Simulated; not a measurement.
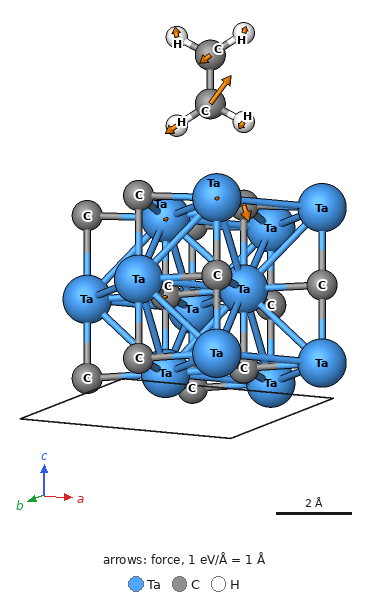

Starting geometry of a slab of composition Ta6H2C7 (cut from the Fm-3m phase) with the computed forces as orange arrows. Style: ball-and-stick. Shown: the cell of the calculation, outlined in the plane, without the vacuum (origin shifted), from a free direction.

Case: 1 C2H4 a cell, upright, over a top C site. The slab is the (1 0 0) face of TaC with C2H4 on it. 8 atoms are held fixed.

Computed with DFT PBE+D3(BJ), scalar-relativistic, plane waves, PAW.

Input
```yaml
crystal:
  lattice:
    - [6.2855222178, 0.0, 0.0]
    - [0.0, 6.2855222178, 0.0]
    - [0.0, 0.0, 24.8687353835]
  atoms:
    - { symbol: Ta, position: [0.25, 0.25, 0.3216890556] }
    - { symbol: Ta, position: [0.25, 0.75, 0.3216890556] }
    - { symbol: Ta, position: [0.75, 0.25, 0.3216890556] }
    - { symbol: Ta, position: [0.75, 0.75, 0.3216890556] }
    - { symbol: C, position: [0.5, 0.5, 0.3216890556] }
    - { symbol: C, position: [0.5, 0.0, 0.3216890556] }
    - { symbol: C, position: [0.0, 0.5, 0.3216890556] }
    - { symbol: C, position: [0.0, 0.0, 0.3216890556] }
    - { symbol: Ta, position: [0.5, 0.5, 0.4087216442] }
    - { symbol: Ta, position: [0.5, 0.0, 0.4087216442] }
    - { symbol: Ta, position: [0.0, 0.5, 0.4087216442] }
    - { symbol: Ta, position: [0.0, 0.0, 0.4087216442] }
    - { symbol: C, position: [0.75, 0.75, 0.4074226168] }
    - { symbol: C, position: [0.75, 0.25, 0.4074226168] }
    - { symbol: C, position: [0.25, 0.75, 0.4074226168] }
    - { symbol: C, position: [0.25, 0.25, 0.4074226168] }
    - { symbol: Ta, position: [0.75, 0.75, 0.4925364582] }
    - { symbol: Ta, position: [0.75, 0.25, 0.4925364582] }
    - { symbol: Ta, position: [0.25, 0.75, 0.4925364582] }
    - { symbol: Ta, position: [0.25, 0.25, 0.4925364582] }
    - { symbol: C, position: [0.0, 0.0, 0.5008246707] }
    - { symbol: C, position: [0.0, 0.5, 0.5008246707] }
    - { symbol: C, position: [0.5, 0.0, 0.5008246707] }
    - { symbol: C, position: [0.5, 0.5, 0.5008246707] }
    - { symbol: C, position: [-0.1098373086, 0.1008914101, 0.6680064729] }
    - { symbol: C, position: [-0.1098373086, 0.1008914101, 0.6144854563] }
    - { symbol: H, position: [-0.2196905084, 0.2017835858, 0.6899858777] }
    - { symbol: H, position: [0.0, 0.0, 0.6899858777] }
    - { symbol: H, position: [0.0, 0.0, 0.5925060516] }
    - { symbol: H, position: [-0.2196905084, 0.2017835858, 0.5925060516] }
basis:
  ecutwfc: 420
kpoints:
  mp_grid: { grid: [3, 3, 1] }
hamiltonian:
  xc: pbe
  dispersion: d3bj
scf:
  occupations: { method: gaussian, width: 0.1 }
output:
  forces: true
  eigenvalues: true
  write_density: true
  write_potential: true
  elf: true
  volumetric_format: npy
relax:
  adjacent_minimum: "off"
  f_tol: 0.04
  max_steps: 100
  constraints: [{ sites: [0, 1, 2, 3, 4, 5, 6, 7] }]
efield:
  axis: 3
  dipole_correction: true
  ramp_width: 0.04
```

Launched with:
```bash
dft run input.yaml --threads 4 --pin off --max-ram 12288MiB --backend cpu --events-out ev --progress --plain --runs-dir out
```

Is this structure relaxed? If not, where do the atoms go?

Answer. It isn't relaxed: the largest force vector, on C26, is 0.97 eV/Å. The final displacements have little in common with the starting forces (cosine between the two patterns −0.11). The largest move is that of H27, 2.78 Å at 40° to the normal (−c side). Largest moves by element: H 2.78 Å, C 2.08 Å, Ta 0.07 Å. The cell stays as it was. Near-neighbour distances that change, for instance: Ta18–C25 4.549 → 2.738 Å, Ta18–C26 3.294 → 2.737 Å, Ta11–Ta12 3.143 → 3.238 Å, Ta11–Ta12 (another image) 3.143 → 3.048 Å. New near contacts form: Ta18–C25 (4.55 → 2.74 Å), Ta18–C26 (3.29 → 2.74 Å). Among the angles between lasting bonds that change: Ta9–C13–Ta11 90.0° → 86.7°, Ta9–C13–Ta10 90.0° → 93.2°, H27–C25–H28 119.5° → 116.9°. Over 31 geometry steps the energy falls by 0.672 eV per cell of the calculation. The largest force component left free by the constraints goes from 0.76 to 0.031 eV/Å.

Limits of the set-up: the periodic images lie only 6.3 Å apart, so the values are limited by the cell's size.

Cost: the PBE+D3(BJ) relaxation behind this (30 atoms in its input) needed 13 min (wall time) on 4 threads of Intel Xeon Platinum 8488C (Sapphire Rapids), with a peak memory of 3 GiB. The host was shared, so the time is rough. The program was a development build.
